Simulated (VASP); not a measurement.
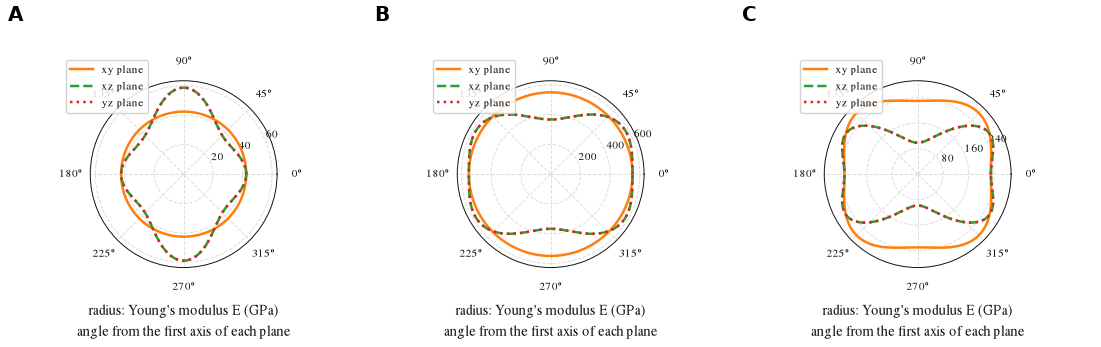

Each panel shows the Young's modulus as a function of direction in the xy, xz and yz planes for one of these solids: BaTiO₃, P4mm (No. 99), 12.8 Å³/atom; CdSe, P6_3mc (No. 186), 28.3 Å³/atom; NbB₂, P6/mmm (No. 191), 9.1 Å³/atom.

Calculation (VASP 6.6.1): plane-wave DFT, no spin polarisation; elastic constants in Voigt order on the axes of the given cell. Level: PBEsol.

Q: Match the panels to the solids.

A: A is CdSe (E along x, y, z: 42.5, 42.5, 58.8 GPa); B is NbB₂ (E along x, y, z: 550, 550, 367 GPa); C is BaTiO₃ (E along x, y, z: 230, 230, 98.4 GPa).

For BaTiO₃, limits of the calculation: imaginary modes.

Run times: 3 timed runs behind this needed 6 to 58 min of wall time each, on 2 to 4 MPI ranks of Intel Xeon 6975P-C (Granite Rapids) or Intel Xeon Platinum 8488C (Sapphire Rapids). Shared hosts.
